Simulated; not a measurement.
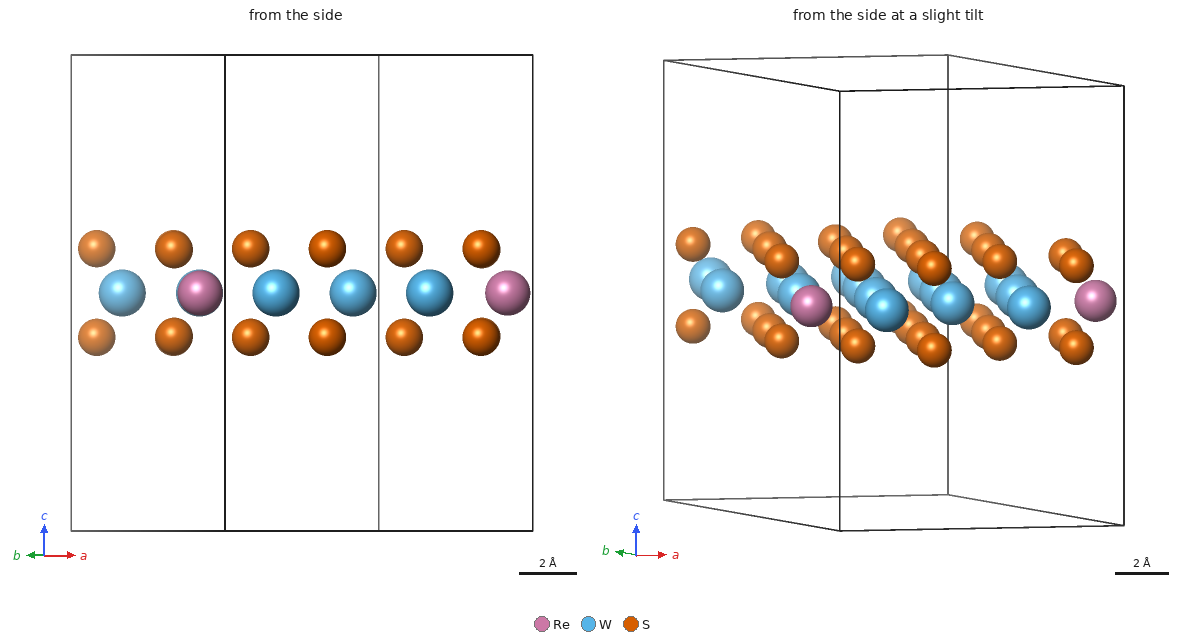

A spheres-only picture of a periodic sheet, seen from the side and from the side at a slight tilt. The surface normal points up in side views; the box is the simulation cell.

The cell holds 1 Re, 11 W, 24 S.

### Which elements lie outermost on each side?

The top face ends in S, the bottom face in S. The two faces are alike.

### What is its extent along the surface normal?

About 3.2 Å from the lowest to the highest atom, with about 14 Å of vacuum to the next image.

### What layers make up the slab, from top to bottom?

Three planes: S / ReW11 / S.

Its origin is a structure listed in the Materials Project, repeated into a supercell with a point defect put in. The atoms were relaxed in a fixed cell with the program, DFT PBE+D3(BJ), scalar-relativistic, plane waves, PAW.

The PBE+D3(BJ) relaxation behind this (36 atoms in its input) took 22 min on 4 threads of Arm Neoverse V2, with a peak memory of 8.2 GiB. The host was shared with other jobs. The program was a development build.
